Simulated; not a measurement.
## What a change does: single-point calculation on SiO2

System: SiO2 (12 atoms in the cell).
Method of run A: DFT PBE, scalar-relativistic, plane waves, PAW, no spin polarisation.

The structure derives from a Materials Project entry. Text and figures count atoms from 1; the logs count them from 0 in places.

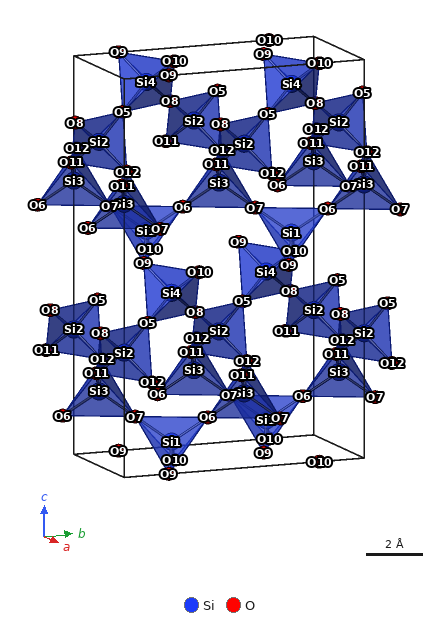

**Figure 1.** The input geometry (polyhedral view of the cell 4 times as large as that of the calculation, set on its symmetry axes, seen slightly off an axis; polyhedra are completed across the faces of the cell; atoms are numbered from 1 in the order of the input). An atom can appear more than once, as a periodic image.

## Input file, run A
```yaml
crystal:
  lattice:
    - [0.0, 4.71625711, 7.3627753715]
    - [2.3595806657, 0.0, 7.3627753715]
    - [2.3595806657, 4.71625711, 0.0]
  atoms:
    - { symbol: Si, position: [0.56323108, 0.56323108, 0.93676892] }
    - { symbol: Si, position: [0.31323108, 0.31323108, 0.68676892] }
    - { symbol: Si, position: [0.68676892, 0.68676892, 0.31323108] }
    - { symbol: Si, position: [0.93676892, 0.93676892, 0.56323108] }
    - { symbol: O, position: [0.625, 0.125, 0.625] }
    - { symbol: O, position: [0.625, 0.625, 0.125] }
    - { symbol: O, position: [0.625, 0.625, 0.625] }
    - { symbol: O, position: [0.125, 0.625, 0.625] }
    - { symbol: O, position: [0.1865604, 0.8134396, 0.1865604] }
    - { symbol: O, position: [0.8134396, 0.1865604, 0.8134396] }
    - { symbol: O, position: [0.4365604, 0.0634396, 0.4365604] }
    - { symbol: O, position: [0.0634396, 0.4365604, 0.0634396] }
basis:
  ecutwfc: 420
kpoints:
  mp_grid: { grid: [6, 6, 6] }
hamiltonian:
  xc: pbe
scf:
  occupations: { method: gaussian, width: 0.02 }
output:
  forces: true
  stress: true
  eigenvalues: true
  populations: true
```

Launched with:
```bash
dft run input.yaml --threads 2 --pin off --max-ram 5120MiB --backend cpu --events-out ev --progress --plain --runs-dir out
```

Hardware: 2 threads of Arm Neoverse V1, 24 GiB of memory available, shared host.

## Output, shortened to warnings, some set-up lines, iterations and results (run A)
```
Basis set: ecut = 420 eV, 3169 PW (Γ), exchange–correlation on 120×108×72 points (8 copies of the dense FFT grid, shifted against one another)
Symmetry: 8 space group operations
k-points: 46 of 216
Initial density: superposition of atomic densities (neutral atoms: chi_scale 0, normalization atom), corrected by the library's trained network
[...]
SCF iter   1: F=—  HF=-7096.124619 eV  |F-HF|=—  |Δ(HF+E_count)|=         —  Δρ=1.40e-3  dr2=2.27e-3  ethr=1.77e-3  ⟨swp⟩=7.3  Hψ=10275  notcnv=0  defer=39
SCF iter   2: F=—  HF=-7096.128348 eV  |F-HF|=—  |Δ(HF+E_count)|=   3.73e-3  Δρ=5.79e-4  dr2=2.24e-4  ethr=3.55e-6  ⟨swp⟩=3.0  Hψ=4642  notcnv=0  defer=242
SCF iter   3: F=—  HF=-7096.129085 eV  |F-HF|=—  |Δ(HF+E_count)|=   7.37e-4  Δρ=2.41e-4  dr2=5.99e-5  ethr=3.50e-7  ⟨swp⟩=2.0  Hψ=2748  notcnv=0  defer=242
SCF iter   4: F=—  HF=-7096.129202 eV  |F-HF|=—  |Δ(HF+E_count)|=   1.17e-4  Δρ=5.41e-5  dr2=3.84e-6  ethr=9.35e-8  ⟨swp⟩=2.0  Hψ=3202  notcnv=0  defer=242
SCF iter   5: F=—  HF=-7096.129205 eV  |F-HF|=—  |Δ(HF+E_count)|=   2.66e-6  Δρ=2.32e-5  dr2=7.68e-7  ethr=6.01e-9  ⟨swp⟩=2.0  Hψ=2796  notcnv=0  defer=242
SCF iter   6: F=-7096.129206 eV  HF=-7096.129206 eV  |F-HF|=3.81e-8  |Δ(HF+E_count)|=   9.68e-7  Δρ=8.29e-6  dr2=9.22e-8  ethr=1.56e-10  ⟨swp⟩=11.0  Hψ=10858  notcnv=0
SCF 1 converged in 6 iterations: F = -7096.129206 eV  dr2 = 9.22e-8
SCF converged after 6 iterations
Free energy (F): -7096.129206 eV
Harris-Foulkes:  -7096.129206 eV  (|F-HF|=3.81e-8)
Internal energy: -7096.129206 eV  (E = F + TS)
E sigma→0 (E₀):  -7096.129206 eV
Fermi energy:    4.702138 eV
--- Per-component energies (eV) ---
  E_band       = -325.217601
  E_kinetic    = 1613.113457
  E_local      = -4269.893470  (includes V_loc(G=0)·N_el)
  E_nonlocal   = 481.459193
  E_hartree    = 1553.116251
  E_xc         = -817.365500
  E_vxc        = -948.762790  (∫ρ·V_xc dr)
  E_paw        = -3325.922199  (= ΣΔE_a)
  E_vpaw       = -307.402757  (= ΣTr[D̂ρ^β])
  E_aug_tail   = 0.020939  (compensation charges beyond the density's cutoff)
  E_ewald      = -2330.657877
  E_smearing   = -0.000000  (= −TS)
  E_closure    = -0.000000  (closes the sum)
  Σ components = -7096.129206   (vs F -7096.129206, Δ=0.00e0)
--- Forces (eV/Å), atoms counted from 1 ---
  atom   1  Si     0.00000000    -0.00000000    -0.06808016
  atom   2  Si    -0.00000000     0.00000000    -0.06808016
  atom   3  Si    -0.00000000     0.00000000     0.06808016
  atom   4  Si     0.00000000     0.00000000     0.06808016
  atom   5  O      0.00000000     0.00000000    -0.00000000
  atom   6  O      0.00000000     0.00000000     0.00000000
  atom   7  O      0.00000000     0.00000000     0.00000000
  atom   8  O      0.00000000     0.00000000    -0.00000000
  atom   9  O      0.00000000    -0.36605473     0.00000000
  atom  10  O      0.00000000     0.36605473     0.00000000
  atom  11  O      0.00000000    -0.36605473     0.00000000
  atom  12  O     -0.00000000     0.36605473    -0.00000000
  max |Σ_I F_I| component: 5.55e-17 eV/Å
--- Stress (GPa, compression-positive) ---
        4.867913       0.000000      -0.000000
        0.000000       5.142109       0.000000
       -0.000000       0.000000       4.964339
  P = ⅓ Tr σ = 4.9915 GPa (49.915 kbar)
--- Löwdin populations: 12 sites ---
  site symbol       q [e]
     0     Si      2.1938
     1     Si      2.1938
     2     Si      2.1938
     3     Si      2.1938
     4      O      6.7975
     5      O      6.7975
     6      O      6.7975
     7      O      6.7975
     8      O      6.7922
     9      O      6.7922
    10      O      6.7922
    11      O      6.7922
  spilling = 0.013533 (of n_electrons = 64.000000)
```

For run B the input was changed thus:
```diff
-    - [0.0, 4.71625711, 7.3627753715]
-    - [2.3595806657, 0.0, 7.3627753715]
-    - [2.3595806657, 4.71625711, 0.0]
+    - [0.0, 4.9345952906, 7.6266858366]
+    - [2.4592950984, 0.0, 7.6266858366]
+    - [2.4592950984, 4.9345952906, 0.0]
-    - { symbol: Si, position: [0.56323108, 0.56323108, 0.93676892] }
-    - { symbol: Si, position: [0.31323108, 0.31323108, 0.68676892] }
-    - { symbol: Si, position: [0.68676892, 0.68676892, 0.31323108] }
-    - { symbol: Si, position: [0.93676892, 0.93676892, 0.56323108] }
+    - { symbol: Si, position: [0.5641210828, 0.5641210828, 0.9358789172] }
+    - { symbol: Si, position: [0.3141210828, 0.3141210828, 0.6858789172] }
+    - { symbol: Si, position: [0.6858789172, 0.6858789172, 0.3141210828] }
+    - { symbol: Si, position: [0.9358789172, 0.9358789172, 0.5641210828] }
-    - { symbol: O, position: [0.1865604, 0.8134396, 0.1865604] }
-    - { symbol: O, position: [0.8134396, 0.1865604, 0.8134396] }
-    - { symbol: O, position: [0.4365604, 0.0634396, 0.4365604] }
-    - { symbol: O, position: [0.0634396, 0.4365604, 0.0634396] }
+    - { symbol: O, position: [0.1969634899, 0.8030365101, 0.1969634899] }
+    - { symbol: O, position: [0.8030365101, 0.1969634899, 0.8030365101] }
+    - { symbol: O, position: [0.4469634899, 0.0530365101, 0.4469634899] }
+    - { symbol: O, position: [0.0530365101, 0.4469634899, 0.0530365101] }
+  initial_density: { chi_scale: 0.1 }
-  populations: true
```

What does this change do to the results?

With the same functional and potentials, run B lies 40.5 meV per atom higher. The gap on the mesh goes from 5.78 to 4.85 eV. The pressure goes from 4.99 to −10.00 GPa. The largest force goes from 0.366 to 0.002 eV/Å. The volume per atom goes from 13.66 to 15.43 Å³. The SCF takes 9 iterations against 6. The plane waves at Γ go from 3169 to 3625. The two runs start from different initial densities, which also moves the count.

## Output, shortened to warnings, some set-up lines, iterations and results (run B)
```
Basis set: ecut = 420 eV, 3625 PW (Γ), exchange–correlation on 128×108×80 points (8 copies of the dense FFT grid, shifted against one another)
Symmetry: 8 space group operations
k-points: 46 of 216
Initial density: superposition of atomic densities (chi_scale 0.1, normalization cell, long waves kept (reshape's long-wave potential 0.00 eV rms))
[...]
SCF iter   1: F=—  HF=-7102.092946 eV  |F-HF|=—  |Δ(HF+E_count)|=         —  Δρ=1.14e-1  dr2=2.29e1  ethr=3.10e-3  ⟨swp⟩=6.9  Hψ=9315  notcnv=0  defer=41
SCF iter   2: F=—  HF=-7095.701234 eV  |F-HF|=—  |Δ(HF+E_count)|=    6.39e0  Δρ=4.26e-2  dr2=1.24e0  ethr=3.10e-3  ⟨swp⟩=4.0  Hψ=5105  notcnv=0  defer=244
SCF iter   3: F=—  HF=-7095.613445 eV  |F-HF|=—  |Δ(HF+E_count)|=   8.78e-2  Δρ=2.02e-2  dr2=4.03e-1  ethr=1.94e-3  ⟨swp⟩=2.0  Hψ=2520  notcnv=0  defer=136
SCF iter   4: F=—  HF=-7095.638010 eV  |F-HF|=—  |Δ(HF+E_count)|=   2.46e-2  Δρ=6.42e-3  dr2=4.55e-2  ethr=6.29e-4  ⟨swp⟩=2.0  Hψ=2028  notcnv=0  defer=136
SCF iter   5: F=—  HF=-7095.643134 eV  |F-HF|=—  |Δ(HF+E_count)|=   5.12e-3  Δρ=1.71e-3  dr2=4.61e-3  ethr=7.10e-5  ⟨swp⟩=2.7  Hψ=3021  notcnv=0  defer=136
SCF iter   6: F=—  HF=-7095.643236 eV  |F-HF|=—  |Δ(HF+E_count)|=   1.02e-4  Δρ=2.49e-4  dr2=1.14e-4  ethr=7.20e-6  ⟨swp⟩=2.0  Hψ=3115  notcnv=0  defer=144
SCF iter   7: F=—  HF=-7095.643359 eV  |F-HF|=—  |Δ(HF+E_count)|=   1.23e-4  Δρ=6.63e-5  dr2=6.63e-6  ethr=1.79e-7  ⟨swp⟩=2.0  Hψ=3314  notcnv=0  defer=145
SCF iter   8: F=—  HF=-7095.643440 eV  |F-HF|=—  |Δ(HF+E_count)|=   8.03e-5  Δρ=1.07e-5  dr2=2.13e-7  ethr=1.04e-8  ⟨swp⟩=2.0  Hψ=2934  notcnv=0  defer=99
SCF iter   9: F=-7095.643440 eV  HF=-7095.643440 eV  |F-HF|=5.33e-9  |Δ(HF+E_count)|=   3.05e-7  Δρ=1.49e-6  dr2=5.02e-9  ethr=1.56e-10  ⟨swp⟩=12.1  Hψ=9755  notcnv=0
SCF 1 converged in 9 iterations: F = -7095.643440 eV  dr2 = 5.02e-9
SCF converged after 9 iterations
Free energy (F): -7095.643440 eV
Harris-Foulkes:  -7095.643440 eV  (|F-HF|=5.33e-9)
Internal energy: -7095.643440 eV  (E = F + TS)
E sigma→0 (E₀):  -7095.643440 eV
Fermi energy:    3.381286 eV
--- Per-component energies (eV) ---
  E_band       = -374.240510
  E_kinetic    = 1589.263031
  E_local      = -4482.904794  (includes V_loc(G=0)·N_el)
  E_nonlocal   = 474.208114
  E_hartree    = 1644.114324
  E_xc         = -810.341066
  E_vxc        = -939.753492  (∫ρ·V_xc dr)
  E_paw        = -3322.117644  (= ΣΔE_a)
  E_vpaw       = -303.302388  (= ΣTr[D̂ρ^β])
  E_aug_tail   = 0.020330  (compensation charges beyond the density's cutoff)
  E_ewald      = -2187.885733
  E_smearing   = -0.000000  (= −TS)
  E_closure    = -0.000000  (closes the sum)
  Σ components = -7095.643440   (vs F -7095.643440, Δ=0.00e0)
--- Forces (eV/Å), atoms counted from 1 ---
  atom   1  Si     0.00000000     0.00000000     0.00183468
  atom   2  Si     0.00000000     0.00000000     0.00183468
  atom   3  Si     0.00000000     0.00000000    -0.00183468
  atom   4  Si     0.00000000     0.00000000    -0.00183468
  atom   5  O      0.00000000     0.00000000     0.00000000
  atom   6  O      0.00000000     0.00000000    -0.00000000
  atom   7  O      0.00000000     0.00000000    -0.00000000
  atom   8  O      0.00000000     0.00000000     0.00000000
  atom   9  O      0.00000000    -0.00013766     0.00000000
  atom  10  O      0.00000000     0.00013766     0.00000000
  atom  11  O      0.00000000    -0.00013766     0.00000000
  atom  12  O      0.00000000     0.00013766     0.00000000
  max |Σ_I F_I| component: 6.51e-19 eV/Å
--- Stress (GPa, compression-positive) ---
       -9.997023       0.000000       0.000000
        0.000000      -9.990943       0.000000
        0.000000       0.000000     -10.008300
  P = ⅓ Tr σ = -9.9988 GPa (-99.988 kbar)
```

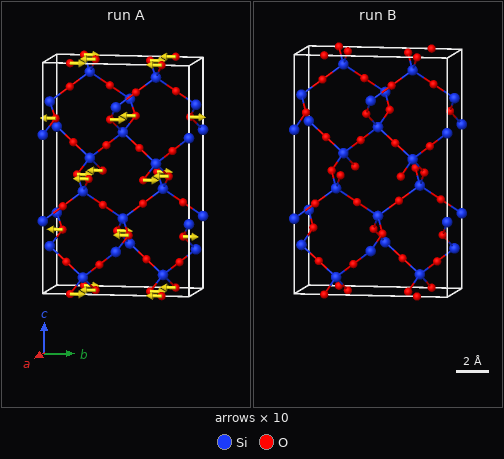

**Figure 2.** The two input geometries at one scale (ball-and-stick view of the cell 4 times as large as that of the calculation, set on its symmetry axes, seen slightly off an axis). The yellow arrows on the first give the shifts of the atoms relative to the cell, magnified 10 times. The largest moves relative to the cell, 0.10 Å, are those of O atoms. Largest moves by element: O 0.10 Å, Si 0.01 Å. Cell: a 4.719 → 4.919 Å (+4.2 %), b 9.433 → 9.869 Å (+4.6 %), c 14.726 → 15.253 Å (+3.6 %). Volume +13.0 %. Among the contacts that change: O–Si 1.602 → 1.662 Å.

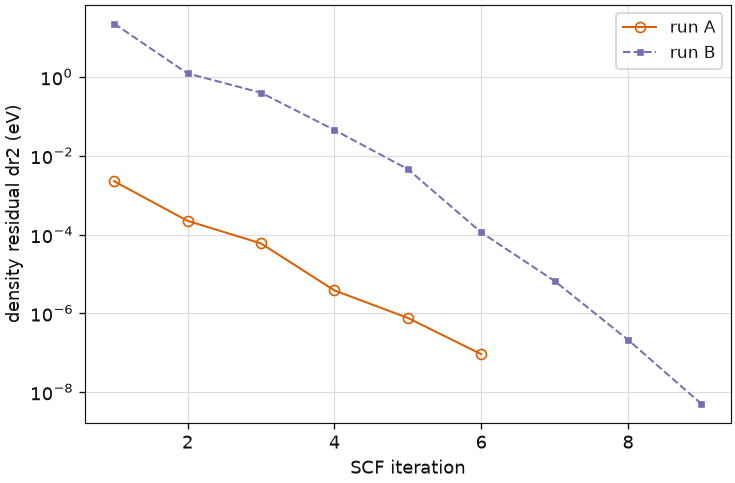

**Figure 3.** Convergence of the two runs: density residual dr2 against the SCF iteration. Run A takes 6 iterations in all, and run B takes 9.

## The two runs side by side

| quantity | run A | run B |
| --- | --- | --- |
| outcome | converged | converged |
| free energy per atom (eV) | −591.3441 | −591.3036 |
| gap on the mesh (eV) | 5.78 | 4.85 |
| pressure (GPa) | 4.99 | −10.00 |
| volume per atom (Å³) | 13.66 | 15.43 |
| largest force (eV/Å) | 0.366 | 0.002 |
| SCF iterations | 6 | 9 |
| irreducible k-points | 46 | 46 |
| plane waves at Γ | 3169 | 3625 |
| wall time (shared host) | 15 s | 14 s |

For run B: The cell is under a tension of 10.0 GPa at this level, so it is not at its volume of zero pressure.
